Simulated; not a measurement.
CrSn$_{3}$S$_{8}$: several calculations on one system

Part 1: Relaxation

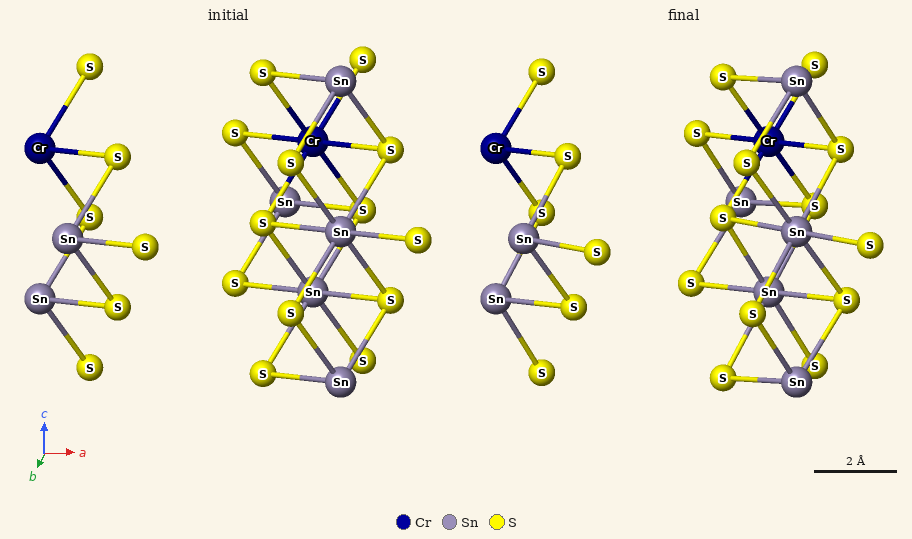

The structure of a defect cell of composition CrSn$_{3}$S$_{8}$ before (left) and after (right) a relaxation, at one scale.

A ball-and-stick model of the atoms within 5.8 Å of the atom that moves most (axes of the cell of the calculation), seen from a free direction.

Case: Cr on a Sn site (a), charge +0, atoms relaxed at the host's cell.

These are results of an electronic-structure code, DFT PBE, scalar-relativistic, plane waves, PAW, not measurements. Settings: plane-wave cutoff 420 eV; k-point mesh 2 × 2 × 2; occupations gaussian; smearing width 0.01 eV; collinear spin; atoms relaxed in a fixed cell; force threshold 0.025 eV/Å; at most 45 steps.

### Describe what moved and what it gained.

The largest moves, 0.18 Å, are those of S atoms. Cr and Sn stay in place. The lattice vectors keep their values. Some distances before and after: Cr–S 2.599 → 2.422 Å, S–Sn 2.599 → 2.595 Å. Bond angles that change, for instance: S–Sn–S 90.9° → 98.7°, S–Sn–S 89.1° → 81.3°, Cr–S–Sn 90.9° → 95.1°. After 2 accepted moves (3 points after the start) the energy has fallen by 0.633 eV per cell of the calculation. The largest force component goes from 0.81 to 0.02 eV/Å. 1 step only repeated the SCF at the same geometry.

Limits of the set-up: the k-point mesh may be coarse for a cell with partly filled bands; the periodic images lie only 6.8 Å apart, so the values are limited by the cell's size.

Part 2: Relaxation

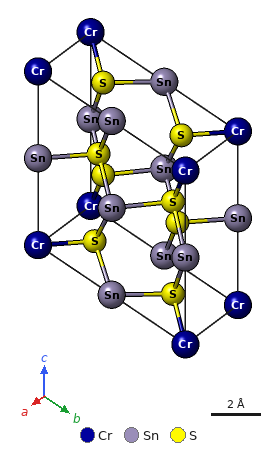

A defect cell of composition CrSn$_{3}$S$_{8}$ (cell charge −1), before the relaxation. The picture is a ball-and-stick view of the cell of the calculation, seen slightly off an axis.

Case: Cr on a Sn site (a), charge -1, atoms relaxed at the host's cell.

The calculation used DFT PBE, scalar-relativistic, plane waves, PAW.

Input
```yaml
crystal:
  lattice:
    - [0.0, 0.0, 6.8276761428]
    - [7.406249828, 0.0, 0.0]
    - [-3.703124914, 6.4140004978, 0.0]
  atoms:
    - { symbol: Cr, position: [0.0, 0.0, 0.0], spin: 3.0 }
    - { symbol: Sn, position: [0.0, 0.0, 0.5] }
    - { symbol: Sn, position: [0.0, 0.5, 0.0] }
    - { symbol: Sn, position: [0.0, 0.5, 0.5] }
    - { symbol: S, position: [0.1994801929, 0.1561505016, 0.3123010032] }
    - { symbol: S, position: [0.1994801929, 0.1561505016, 0.8438494984] }
    - { symbol: S, position: [0.2169188856, 0.6666666667, 0.3333333333] }
    - { symbol: S, position: [0.1994801929, 0.6876989968, 0.8438494984] }
    - { symbol: S, position: [0.8005198071, 0.3123010032, 0.1561505016] }
    - { symbol: S, position: [0.7830811144, 0.3333333333, 0.6666666667] }
    - { symbol: S, position: [0.8005198071, 0.8438494984, 0.1561505016] }
    - { symbol: S, position: [0.8005198071, 0.8438494984, 0.6876989968] }
  host:
    lattice:
      - [3.703124914, 0.0, 0.0]
      - [-1.851562457, 3.2070002489, 0.0]
      - [0.0, 0.0, 6.8276761428]
    atoms:
      - { symbol: Sn, position: [0.0, 0.0, 0.0] }
      - { symbol: S, position: [0.3333333333, 0.6666666667, 0.2164499887] }
      - { symbol: S, position: [0.6666666667, 0.3333333333, 0.7835500113] }
total_charge: -1
basis:
  ecutwfc: 420
  xc_grid: 2
kpoints:
  mp_grid: { grid: [2, 2, 2], shift: [0.0, 0.0, 0.0] }
hamiltonian:
  xc: pbe
scf:
  occupations: { method: gaussian, width: 0.01 }
output:
  forces: true
  stress: false
  eigenvalues: true
  populations: true
  charged_corrections:
    defect_position: [0.0, 0.0, 0.0]
    epsilon: [[16.679, 0.0, 0.0], [0.0, 16.679, 0.0], [0.0, 0.0, 3.6595]]
  write_density: true
  write_potential: true
  elf: true
  volumetric_format: npy
magnetization:
  spin_polarized: true
relax:
  adjacent_minimum: "off"
  f_tol: 0.025
  max_steps: 45
```

Command:
```bash
dft run input.yaml --threads 4 --pin off --max-ram 10240MiB --backend cpu --events-out ev --progress --plain --runs-dir out
```

What does the optimiser find from here?

After 2 accepted moves (3 points after the start) the energy has fallen by 20.1 meV per cell of the calculation. The largest force component goes from 0.18 to 0.0064 eV/Å. 1 step only repeated the SCF at the same geometry. The largest moves, 0.027 Å, are those of S5, S6, S8, S9, S11 and S12. S9 goes along [−1 2 1]. Sn and Cr stay in place. The cell stays as it was. Among the contacts that change: Cr1–S11 2.422 → 2.449 Å, Sn2–S10 2.601 → 2.611 Å. The run took 30 s on 4 threads of Intel(R) Xeon(R) Processor @ 2.50GHz (Skylake/Cascade Lake), on a shared host, peak memory 0.87 GiB.

History of the run:

```tsv
step	E − E(0), meV/atom	largest force component, eV/Å	note
0	0.00	0.1757	
1	-1.44	0.1081	
2	-1.67	0.0063	
3	-1.67	0.0064	same geometry, SCF repeated
```

Limits of the set-up: the periodic images lie only 6.8 Å apart, so the values are limited by the cell's size; the cell is charged, on a uniform background, and energies carry no finite-size correction.

Part 3: Defect

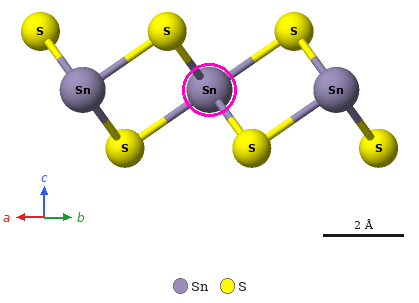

Perfect SnS$_{2}$. A ball-and-stick model of the atoms within 5.4 Å of one point, in a slice 5.0 Å thick across the line of sight, seen along [110].

All numbers below come from an electronic-structure code, DFT PBE, scalar-relativistic, plane waves, PAW. Set-up: plane-wave cutoff 420 eV; k-point mesh 2 × 2 × 2; occupations gaussian; smearing width 0.01 eV; collinear spin. The cell is small and the k-mesh coarse, so the numbers are rough. A uniform background neutralises the charged cell. The axes drawn are those of the host's conventional cell.

A tin atom is replaced by chromium at the ringed place, in charge state −1. The supercell has 12 sites, and the atoms are relaxed at the host's cell.

Q: How do the neighbours respond?

A: In the host the Sn atom has 6 S at 2.60 Å; the Cr atom ends with 6 S at 2.45 Å. Of the host's atoms, a sulfur atom moves furthest from its site, by 0.15 Å. The cell's net moment is 3.00 μB.

The relaxed defect, seen from the same direction:

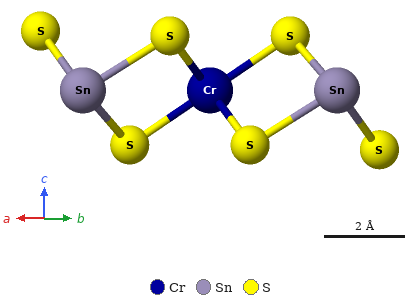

Limits of the set-up: without a dispersion correction the spacing of layers or molecules that only dispersion holds together is unreliable.
